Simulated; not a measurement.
Single-point calculation of Al3N (part 1 of 2)

The run: single-point calculation of Al3N (slab, 4 atoms in the cell). Method and program: DFT PBE, scalar-relativistic, plane waves, PAW, PAW set soft_1, spin-polarised.

The structure derives from an entry of the Crystallography Open Database. Figures and captions count atoms from 1; the log counts them from 0 in places.

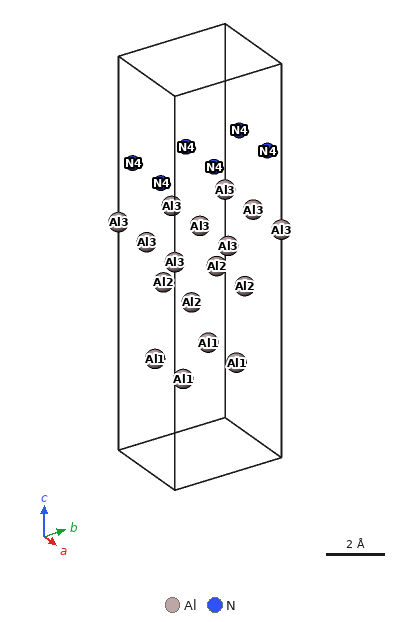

The structure (ball-and-stick view of the 2 × 2 repeat of the cell, with the vacuum cut short, seen slightly off an axis; atoms are numbered from 1 in the order of the input). An atom can appear more than once, as a periodic image.

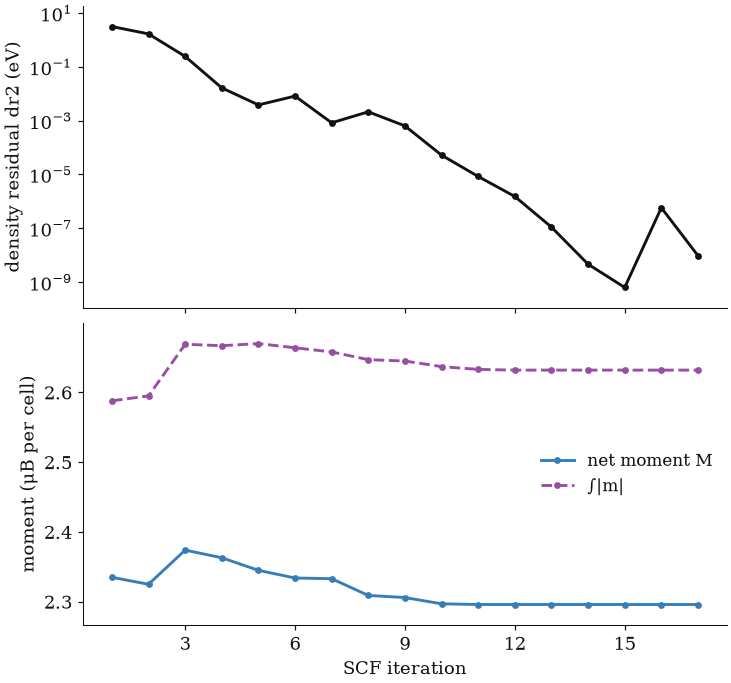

Convergence of the self-consistent field: density residual dr2 and magnetic moment against the SCF iteration. The residual falls unevenly and jumps up by a factor of two or more 3 times on the way down. The net moment stays at 2.3 μB per cell.

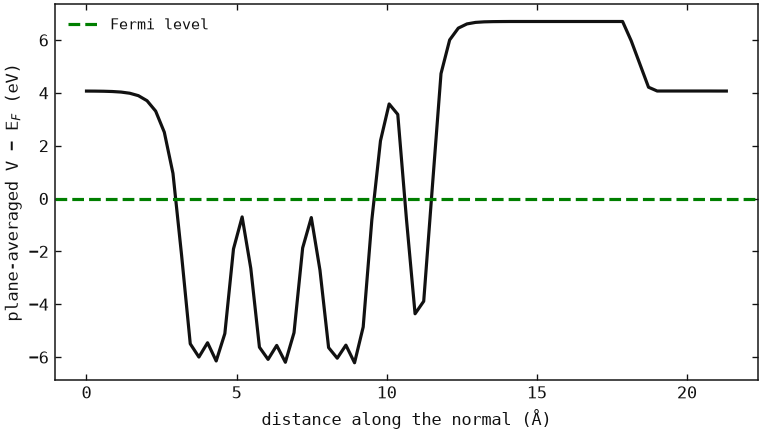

Plane average of the electrostatic potential energy of an electron across the cell, from the Fermi level. The vacuum level lies 6.70 eV above the Fermi level on the upper side and 4.07 eV on the lower.

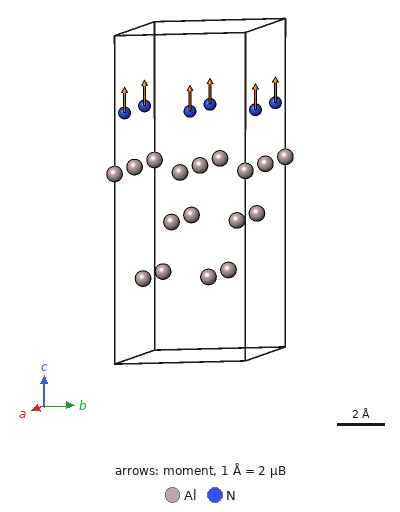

Magnetic moments of the sites as orange arrows (ball-and-stick view of the 2 × 2 repeat of the cell, with the vacuum cut short, seen slightly off an axis); small moments hardly show. The run is collinear, so the axis drawn is arbitrary. Site moments: N4 (2.27 μB); Al3 (−0.05 μB). They are counted near the atoms and needn't add up to the moment of the cell. Atoms are counted from 1 in the order of the input.

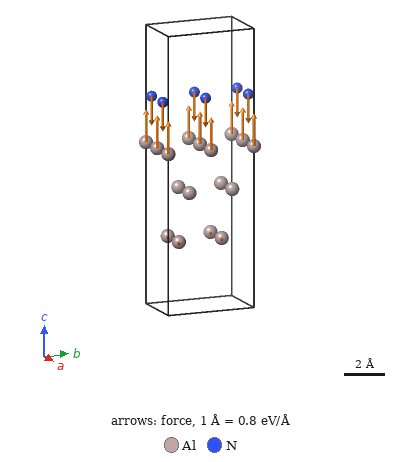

Forces on the atoms as orange arrows (ball-and-stick view of the 2 × 2 repeat of the cell, with the vacuum cut short, seen slightly off an axis); the smallest are left out. The largest act on Al3 (1.33 eV/Å); N4 (1.19 eV/Å). Atoms are counted from 1 in the order of the input and aren't labelled in the picture. The geometry is not a stationary point of this energy.

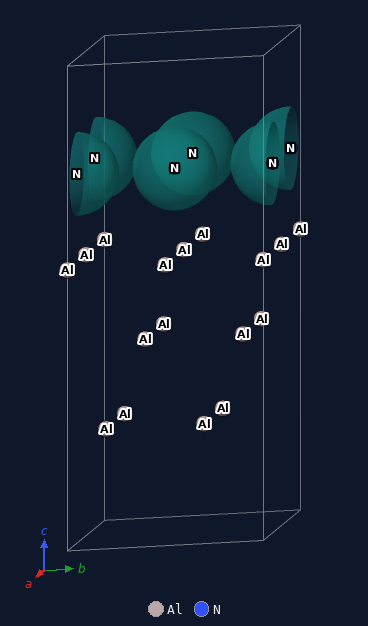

Isosurface of the spin density at +0.06 e/Å³ (teal), seen slightly off an axis. Sticks mark near contacts. The largest spin moments sit on N: +2.3 μB in one cell of 4 atoms: a single local moment. The cell of the calculation (4 atoms) carries 2.3 μB net. In a PAW calculation such maps are meaningful between the atoms, not at the nuclei.

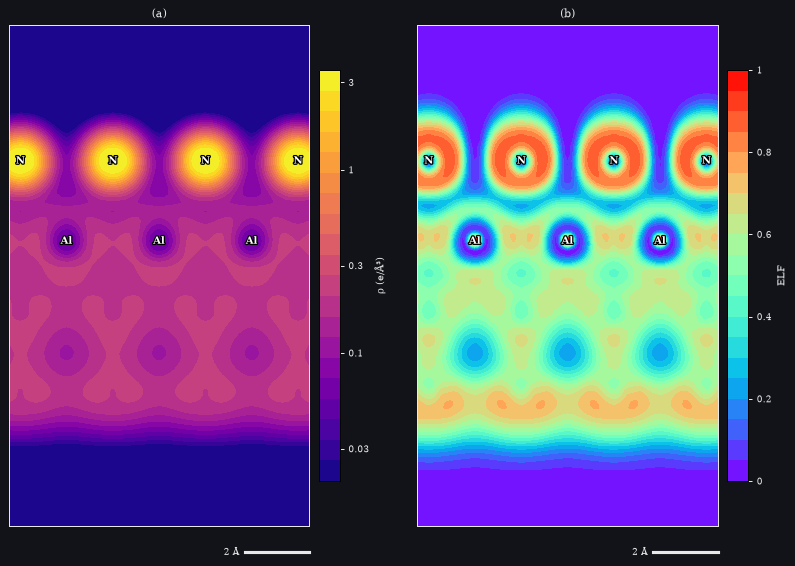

(a) valence pseudo-density; (b) electron localisation function on the (010) plane of the calculation cell, a cut from vacuum to vacuum. Atoms in the plane: Al and N. Al–Al (2.86 Å): ρ at the midpoint is about 0.2 e/Å³; the ELF peaks at about 0.70 between the atoms. The density dies away to nearly zero in the vacuum.

The input that produced these results follows, with the program's output.

## Input
```yaml
crystal:
  lattice:
    - [2.8567582919, 0.0, 0.0]
    - [-1.428379146, 2.4740252533, 0.0]
    - [0.0, 0.0, 21.6013781961]
  atoms:
    - { symbol: Al, position: [0.6666666667, 0.3333333333, 0.1851733701] }
    - { symbol: Al, position: [0.3333333333, 0.6666666667, 0.2916813827] }
    - { symbol: Al, position: [0.0, 0.0, 0.3981865471] }
    - { symbol: "N", position: [0.5, 0.0, 0.5125311031], spin: 3.0 }
basis:
  ecutwfc: 420
kpoints:
  mp_grid: { grid: [9, 9, 1] }
hamiltonian:
  xc: pbe
  pseudopotentials: { kind: paw, paw: { folder: soft_1 } }
scf:
  occupations: { method: gaussian, width: 0.1 }
output:
  forces: true
  eigenvalues: true
  populations: true
  write_density: true
  write_potential: true
  elf: true
  volumetric_format: npy
magnetization:
  spin_polarized: true
efield:
  axis: 3
  dipole_correction: true
  ramp_width: 0.04
```

Launched with:
```bash
dft run input.yaml --threads 1 --pin off --max-ram 3072MiB --backend cpu --events-out ev --progress --plain --runs-dir out
```

## Log
```
Engine: dft, x86_64-unknown-linux-gnu
Pseudopotentials: kind: paw
Pseudopotential: Al, paw, valence charge 3, recommended cutoff 420 eV (normal), [file]
Pseudopotential: N, paw, valence charge 5, recommended cutoff 420 eV (normal), [file]
Functional definition: PBE
  parameter kappa = 0.804
  parameter beta = 0.06672455060314922
  exchange = pbe_x(kappa = kappa, mu = beta*pi^2/3)
  correlation = pbe_c(beta = beta)
Crystal: 4 atoms, lattice volume = 152.672 Å³
Basis set: ecut = 420 eV, 2989 PW (Γ), exchange–correlation on 40×40×300 points (8 copies of the dense FFT grid, shifted against one another)
Bands: 13, of which v1, the nominal top of the filled ones, is band 7 counted from 1 (6 counted from 0)
Symmetry: 2 space group operations
k-points: 25 of 81 (time reversal used)
Non-local potential: Al, projectors of the file, l = 0: 2, l = 1: 2, l = 2: 1
Non-local potential: N, projectors of the file, l = 0: 2, l = 1: 2, l = 2: 1
PAW form: soft (Blöchl's): semilocal exchange-correlation on the pseudo side does not see the compensation charge
PAW one-centre angular grid: Al, 110 points (default); XC on 64 Gauss nodes
PAW one-centre angular grid: N, 110 points (default); XC on 64 Gauss nodes
Initial density: superposition of atomic densities (neutral atoms: chi_scale 0, normalization atom)
Starting moments: Σ|m| = 3 μB on 1 of 4 sites
Initial wavefunctions: pseudopotential atomic-orbital guess
Functional: x = pbe(κ = 0.804, μ = 0.2195149727645171), c = pbe(β = 0.06672455060314922)
```

The PBE single point behind this (4 atoms in its input) needed 22 s of wall time on one thread of Intel Xeon Platinum 8259CL (Skylake/Cascade Lake), with a peak memory of 0.43 GiB. The host was shared, and the program was a development build.
